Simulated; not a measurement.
System: GaP (slab).

```xyz
32
Lattice="7.7016 0.0000 0.0000 0.0000 10.8917 0.0000 0.0000 0.0000 26.3893" Properties=species:S:1:pos:R:3 pbc="T T T"
Ga    1.9254    8.1688    7.9999
Ga    1.9254    2.7229    7.9999
Ga    5.7762    8.1688    7.9999
Ga    5.7762    2.7229    7.9999
P     3.8508    1.3615    7.9999
P     3.8508    6.8073    7.9999
P     0.0000    1.3615    7.9999
P     0.0000    6.8073    7.9999
Ga    3.8508    5.4458    9.9253
Ga    3.8508    0.0000    9.9253
Ga    0.0000    5.4458    9.9253
Ga    0.0000    0.0000    9.9253
P     5.7762    9.5302    9.9253
P     5.7762    4.0844    9.9253
P     1.9254    9.5302    9.9253
P     1.9254    4.0844    9.9253
Ga    5.7784    2.7269   11.9340
Ga    5.7734    8.1778   11.9462
Ga    1.9236    2.7330   11.9462
Ga    1.9272    8.1808   11.9464
P     0.0005    6.8356   11.8649
P     0.0015    1.3810   11.8649
P     3.8489    6.8282   11.8712
P     3.8498    1.3850   11.8654
Ga    7.7009   10.5475   13.4094
Ga    7.7002    5.1020   13.3965
Ga    3.8527   10.5502   13.4073
Ga    3.8489    5.0946   13.4108
P     1.9178    3.9370   13.9961
P     1.9273    9.3864   13.9995
P     5.7796    3.9310   13.9705
P     5.7752    9.3828   13.9979
```

Not relaxed (largest force 1.8 eV/Å).

Method: DFT PBE+D3(BJ), scalar-relativistic, plane waves, PAW.

**What can the converged valence pseudo-density tell about the bonding?**

Ga–P (2.36 Å): the density is about 0.54 e/Å³ at the midpoint.
Ga–P (2.42 Å): ρ at the midpoint is about 0.48 e/Å³.

**Does the calculation give a band gap?**

It is gapped, with a Kohn–Sham gap of 0.88 eV at the computed k-points, an upper bound to the gap of this method.

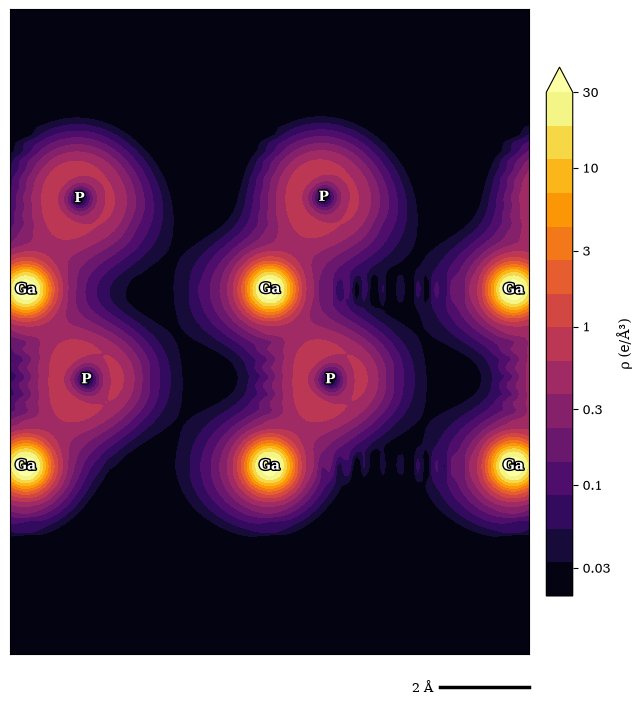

Computed valence pseudo-density on the (100) plane of the calculation cell, a cut from vacuum to vacuum. 

Core electrons are frozen (PAW), and the valence fields are smoothed inside the atomic spheres.

The PBE+D3(BJ) single point behind this (32 atoms in its input) took 12 s on 4 threads of AMD EPYC 9R45 (Zen 5), with a peak memory of 7.2 GiB. The command was `dft run input.yaml --threads 4 --pin off --max-ram 10240MiB --backend cpu --events-out ev --progress --plain --runs-dir out`. The host was shared with other jobs. The program was a development build.
